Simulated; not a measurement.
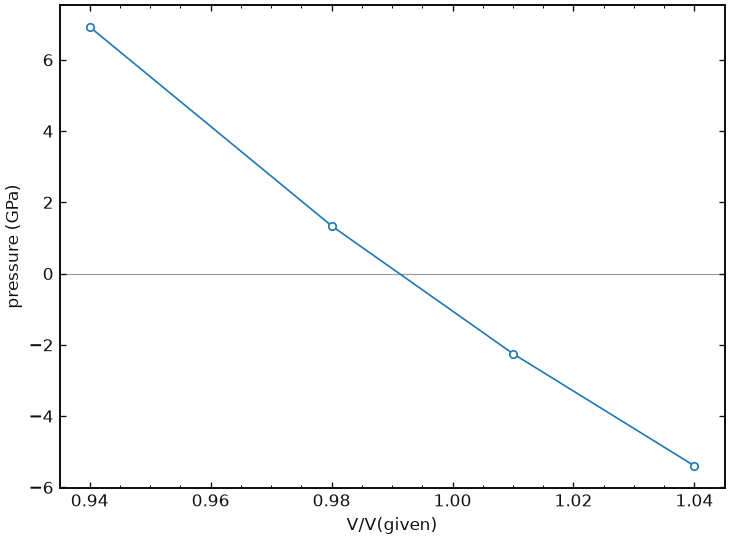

The figure shows the pressure against V/V(given).

How it was computed, with an electronic-structure code: periodic Kohn-Sham DFT of a crystal at fixed atoms, scaled to the stated factor times the given cell; pressure positive in compression, energy less spherical unpolarised free atoms. Level: PBEsol.

**For which of these solids was it computed?**
A. LiGa, Fd-3m (No. 227), 14.7 Å³/atom
B. HfB₂, P6/mmm (No. 191), 9.9 Å³/atom
C. Be, P4_2/mnm (No. 136), 8.0 Å³/atom

C, Be: pressure from −5.4 GPa to 6.9 GPa. The others give: LiGa, pressure from −2.639 GPa to 1.747 GPa; HfB₂, pressure from −13.3 GPa to 12.7 GPa.

For Be, limits of the calculation: PAW files made with PBE; no gap: field gradients move with the k mesh; the atomic fractions, and in a volume scan the shape, are frozen while scaling, which makes layered, chain and framework solids too stiff.

For HfB₂, limits of the calculation: PAW files made with PBE; field gradient without spin-orbit coupling on heavy atoms; no gap: field gradients move with the k mesh; no spin-orbit coupling on heavy atoms; the atomic fractions, and in a volume scan the shape, are frozen while scaling, which makes layered, chain and framework solids too stiff.

Timing: 12 timed runs behind this (inputs of 3 to 4 atoms) took 1.6 to 17 s of wall time each (median 3.1 s), on one thread of various Arm Neoverse and Intel Xeon processors. Launch command of the longest: `dft run input.yaml --threads 1 --pin off --max-ram 4096MiB --backend cpu --events-out ev --progress --plain --runs-dir out`. The hosts were shared, and the program was a development build.
